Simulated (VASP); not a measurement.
# A series of single points on ZrB

System: ZrB (2 atoms in the cell).
Method: Kohn-Sham DFT of a periodic cell, PBEsol, VASP PAW PBE potentials, recommended, no spin polarisation (VASP 6.6.1).

The 7 runs differ only in the geometry, by an even scaling of the cell at fixed fractional positions. The structure derives from an entry of the Crystallography Open Database.

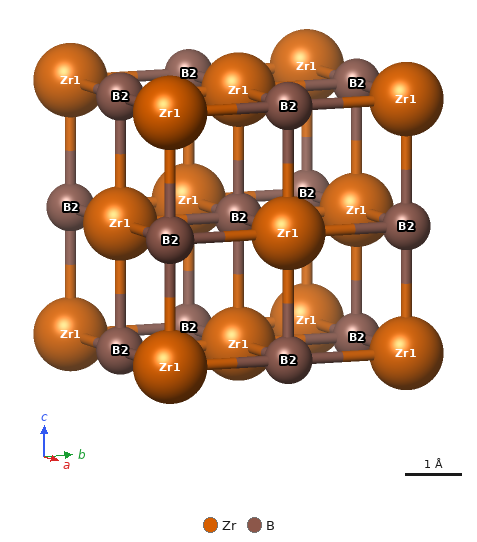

Figure 1. The structure of run 4 (ball-and-stick view of the cell 4 times as large as that of the calculation, set on its symmetry axes, seen slightly off an axis; atoms are numbered from 1 in the order of the input). An atom can appear more than once, as a periodic image.

## INCAR of run 4
```
  PREC = Accurate
  ENCUT = 520
  EDIFF = 1E-7
  ISMEAR = -1
  SIGMA = 0.05
  LREAL = F
  LASPH = T
  NELM = 60
  ALGO = Normal
  ISIF = 2
  LWAVE = F
  LCHARG = T
  GGA = PS
  LELF = T
  LVHAR = T
  NBANDS = 14
```

## KPOINTS of run 4
```
regular mesh
0
Gamma
  10 10 10
```

## POSCAR of run 4
```
ZrB
1.0
    0.0000000000      2.3250000000      2.3250000000
    2.3250000000      0.0000000000      2.3250000000
    2.3250000000      2.3250000000      0.0000000000
Zr B
1 1
Direct
    0.0000000000      0.0000000000      0.0000000000
    0.5000000000      0.5000000000      0.5000000000
```

Command:
```bash
cat potpaw_PBE.64/Zr_sv/POTCAR potpaw_PBE.64/B/POTCAR > POTCAR
mpirun -np 1 vasp_std > vasp.out
```

Run 5 has the same physical settings and fractional positions; its lattice vectors (Å) are:
```
   0.000000    2.340398    2.340398
   2.340398    0.000000    2.340398
   2.340398    2.340398    0.000000
```

## Results, with one run withheld

| run | volume per atom (Å³) | free energy per atom, from the lowest run given (meV) | pressure (GPa) |
| --- | --- | --- | --- |
| 1 | 11.814 | 285.33 | 48.29 |
| 2 | 12.065 | 214.79 | 41.50 |
| 3 | 12.317 | 154.49 | 35.23 |
| 4 | 12.568 | 103.61 | 29.48 |
| 5 | 12.819 | ? | ? |
| 6 | 13.071 | 27.06 | 19.38 |
| 7 | 13.322 | 0.00 | 14.95 |

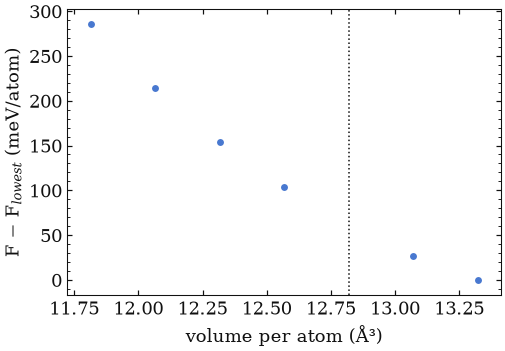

Figure 2. Free energy per atom of the runs given; the dotted line marks run 5.

What should run 5 give?

A cubic polynomial in V^(−2/3) (the Birch–Murnaghan form), fitted to the 6 runs given, misses them by at most 0.08 meV per atom. With x = V^(−2/3) − 0.18559 Å⁻², it reads F = 115.08 + 19509 x + 5.8029e+05 x² − 3.1778e+05 x³ (meV per atom). At run 5 it gives 61.47 meV per atom, and the run itself gives 61.38. The slope of the fit gives a pressure −dF/dV of 24.33 GPa there, and the run prints 24.21 GPa. The two needn't agree exactly: the fit is approximate, and the printed stress carries an error of its own. The fit has no minimum inside this range.

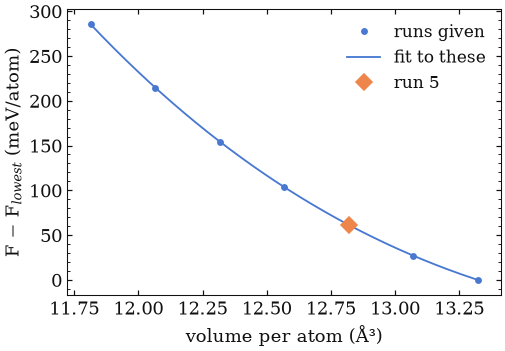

Figure 3. The fit and the withheld run.

## OSZICAR and lines of OUTCAR (run 5)
```
N       E                     dE             d eps       ncg     rms          rms(c)
DAV:   1     0.925754046437E+02    0.92575E+02   -0.78985E+03  1324   0.103E+03
DAV:   2    -0.146783038967E+02   -0.10725E+03   -0.10188E+03  1610   0.283E+02
DAV:   3    -0.182973148255E+02   -0.36190E+01   -0.35804E+01  1956   0.437E+01
DAV:   4    -0.183808081018E+02   -0.83493E-01   -0.83470E-01  1608   0.626E+00
DAV:   5    -0.183829800151E+02   -0.21719E-02   -0.21719E-02  1952   0.706E-01    0.231E+01
DAV:   6    -0.167280486123E+02    0.16549E+01   -0.23098E+00  1534   0.137E+01    0.891E+00
DAV:   7    -0.167047985559E+02    0.23250E-01   -0.26056E-01  1926   0.373E+00    0.362E+00
DAV:   8    -0.167056827627E+02   -0.88421E-03   -0.27002E-02  1604   0.146E+00    0.296E-01
DAV:   9    -0.167053016773E+02    0.38109E-03   -0.17719E-03  1550   0.260E-01    0.128E-01
DAV:  10    -0.167053679085E+02   -0.66231E-04   -0.23552E-04  1556   0.175E-01    0.129E-02
DAV:  11    -0.167053663822E+02    0.15263E-05   -0.70119E-06  1666   0.244E-02    0.332E-03
DAV:  12    -0.167053655499E+02    0.83228E-06   -0.46507E-07  1568   0.763E-03    0.127E-03
DAV:  13    -0.167053655624E+02   -0.12486E-07   -0.32629E-08   880   0.188E-03
   1 F= -.16705366E+02 E0= -.16701069E+02  d E =-.859375E-02
[... from OUTCAR:]
  free energy    TOTEN  =       -16.70536556 eV
  energy without entropy =      -16.69677182  energy(sigma->0) =      -16.70106869
 E-fermi :   8.6963     XC(G=0): -12.2375     alpha+bet :-18.8022
  free  energy   TOTEN  =       -16.7053655624 eV
  energy  without entropy=      -16.6967718150  energy(sigma->0) =      -16.70106869
```

Wall-clock times with 2 atoms in the input: PBEsol single point, 20 s; PBEsol equation of state (6 runs), 19 to 31 s each. They ran on one MPI rank of AMD EPYC 7R43 (Zen 3). Each time covers all that its run computed. The hosts were shared, so the times are rough.
